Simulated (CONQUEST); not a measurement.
## GaP: 7 runs along one coordinate

System: GaP (8 atoms in the cell).
Method: Kohn-Sham DFT of a periodic cell, PBEsol, PseudoDojo NC PBEsol, no spin polarisation (CONQUEST 1.3).

The 7 runs differ only in the geometry, by an even scaling of the cell at fixed fractional positions. The structure derives from a Materials Project entry.

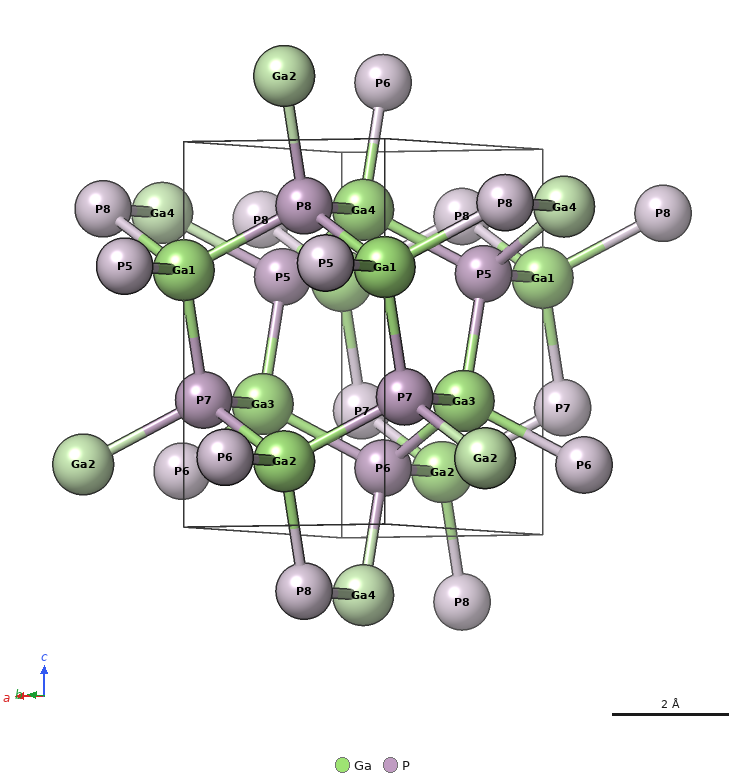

Figure 1. The structure of run 4 (ball-and-stick view of the cell of the calculation, seen at an oblique angle; neighbours outside the cell are drawn fainter; atoms are numbered from 1 in the order of the input).

## Input of run 4
```
IO.Title GaP
IO.Coordinates coords.dat
IO.FractionalAtomicCoords T
IO.Iprint 2
IO.Iprint_init 1
General.NumberOfSpecies 2
General.PseudopotentialType hamann
AtomMove.TypeOfRun static
AtomMove.FullStress T
Grid.PointsAlongX 36
Grid.PointsAlongY 60
Grid.PointsAlongZ 64
DM.SolutionMethod diagon
Diag.MPMesh T
Diag.GammaCentred T
Diag.MPMeshX 7
Diag.MPMeshY 4
Diag.MPMeshZ 4
Diag.kT 0.00183747
minE.SCTolerance 1e-6
SC.MaxIters 100
IO.AtomChargeOutput T
%block ChemicalSpeciesLabel
1 69.720 Ga
2 30.970 P
%endblock
```

Command:
```bash
OMP_NUM_THREADS=1 Conquest
```

Lattice vectors (Å) and fractional positions of run 4:
```
   3.841719    0.000000    0.000000
   0.000000    6.332933    0.000000
   0.000000    0.000000    6.654052
Ga  0.000000  0.000054  0.666667
Ga  0.500000  0.000054  0.166667
Ga  0.000000  0.500054  0.333333
Ga  0.500000  0.500054  0.833333
P   0.000000  0.373946  0.666667
P   0.500000  0.373946  0.166667
P   0.000000  0.873946  0.333333
P   0.500000  0.873946  0.833333
```

Run 6 has the same physical settings and fractional positions; its lattice vectors (Å) are:
```
   3.892274    0.000000    0.000000
   0.000000    6.416270    0.000000
   0.000000    0.000000    6.741616
```

## Results, with one run withheld

| run | volume per atom (Å³) | free energy per atom, from the lowest run given (meV) | pressure (GPa) | gap on the mesh (eV) |
| --- | --- | --- | --- | --- |
| 1 | 19.022 | 25.29 | 6.46 | 1.28 |
| 2 | 19.427 | 11.70 | 4.27 | 1.32 |
| 3 | 19.831 | 3.48 | 2.27 | 1.31 |
| 4 | 20.236 | 0.00 | 0.49 | 1.27 |
| 5 | 20.641 | 0.97 | −1.22 | 1.22 |
| 6 | 21.046 | ? | ? | ? |
| 7 | 21.450 | 14.55 | −3.99 | 1.12 |

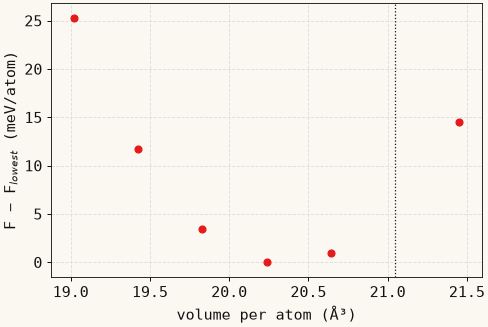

Figure 2. Free energy per atom of the runs given; the dotted line marks run 6.

What should run 6 give?

A cubic polynomial in V^(−2/3) (the Birch–Murnaghan form), fitted to the 6 runs given, misses them by at most 0.02 meV per atom. With x = V^(−2/3) − 0.13538 Å⁻², it reads F = 0.82782 + 1622.2 x + 6.7364e+05 x² − 8.9749e+05 x³ (meV per atom). At run 6 it gives 5.94 meV per atom, and the run itself gives 6.00. The slope of the fit gives a pressure −dF/dV of −2.71 GPa there, and the run prints −2.77 GPa. The two needn't agree exactly: the fit is approximate, and the printed stress carries an error of its own. The fit has its minimum at 20.346 Å³ per atom, where V d²F/dV² gives 85.3 GPa. Cell shape and fractional positions are held, so this is the stiffness under even scaling; the relaxed bulk modulus wasn't computed. The gap on the mesh lies between 1.12 eV (run 7) and 1.32 eV (run 2); run 6 has 1.17 eV. These are gaps of this functional on this mesh, which can miss the band edges; they aren't the measured gap.

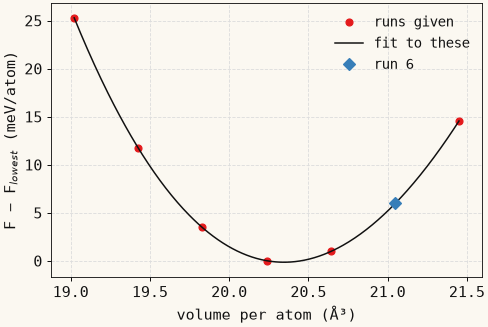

Figure 3. The fit and the withheld run.

## Some lines of the output (run 6)
```
[...]
    Job title: GaP
      Using Fermi-Dirac smearing
          DFT Total Energy                 :      -333.091149940744515 Ha
          DFT Total Energy                 :      -333.137795797251329 Ha
          DFT Total Energy                 :      -333.138470001156691 Ha
          DFT Total Energy                 :      -333.138517166779422 Ha
          DFT Total Energy                 :      -333.138518400807811 Ha
          DFT Total Energy                 :      -333.138518428557575 Ha
      |* DFT total energy        =      -333.138518428557575 Ha
    force: Average pressure:     -2.77289076 GPa
```

Notes: With a small basis of atomic orbitals these values can differ much from converged plane-wave results.

Cost: 7 timed runs behind this (PBEsol equation of state) took 1.7 to 2 min of wall time each (median 1.9 min), on one thread of AMD EPYC 7R43 (Zen 3). The hosts were shared with other jobs, which can slow a run.
